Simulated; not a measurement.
The calculation's input:

```
crystal:
  lattice:
    - [3.8380776313, 0.0, 0.0]
    - [-1.9190388156, 3.3238727304, 0.0]
    - [0.0, 0.0, 24.2035581973]
  atoms:
    - { symbol: Se, position: [0.6666666667, 0.3333333333, 0.309871794] }
    - { symbol: Sn, position: [0.0, 0.0, 0.3757480516] }
    - { symbol: Se, position: [0.3333333333, 0.6666666667, 0.4416243093] }
    - { symbol: Se, position: [0.6666666667, 0.3333333333, 0.5583756907] }
    - { symbol: Sn, position: [0.0, 0.0, 0.6242519484] }
    - { symbol: Se, position: [0.3333333333, 0.6666666667, 0.690128206] }
basis:
  ecutwfc: 420
kpoints:
  mp_grid: { grid: [9, 9, 1] }
hamiltonian:
  xc: pbe
  dispersion: d3bj
scf:
  occupations: { method: gaussian, width: 0.05 }
output:
  forces: true
  stress: true
  eigenvalues: true
  write_density: true
  write_potential: true
  elf: true
  volumetric_format: npy
efield:
  axis: 3
  dipole_correction: true
```

Launched as:

```sh
dft run input.yaml --threads 1 --pin off --max-ram 2560MiB --backend cpu --events-out ev --progress --plain --runs-dir out
```

Computed with DFT PBE+D3(BJ), scalar-relativistic, plane waves, PAW.

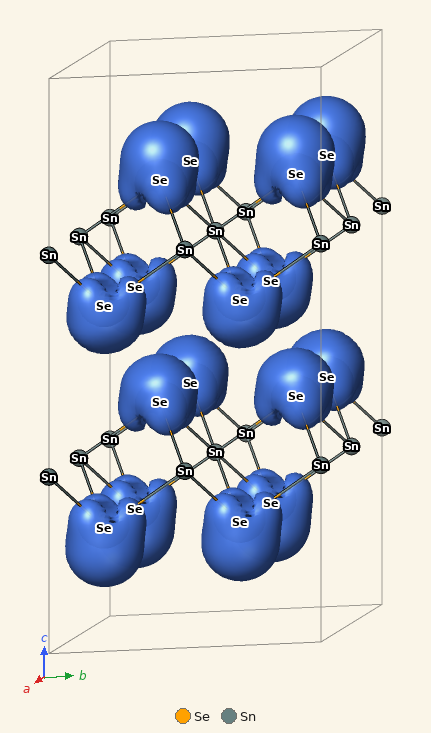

SnSe$_{2}$ (slab). Isosurface of the electron localisation function at 0.75 (blue), seen slightly off an axis. Core shells and regions of very low density are left out. Sticks mark near contacts.

In a PAW calculation such maps are meaningful between the atoms, not at the nuclei.

**Identify the bonds, lone pairs and shells in this picture.**

The surface consists of four regions wrapped around Se (the valence shell of each), counted in one cell of 6 atoms. Counts are for one cell; the picture repeats the cell along the surface. Profiles from the grid: Sn–Se (2.73 Å): the ELF is about 0.60 at the midpoint.

The PBE+D3(BJ) single point behind this (6 atoms in its input) took 43 s on one thread of Intel Xeon at 2.7 GHz, with a peak memory of 0.56 GiB. The host was shared, and the program was a development build.
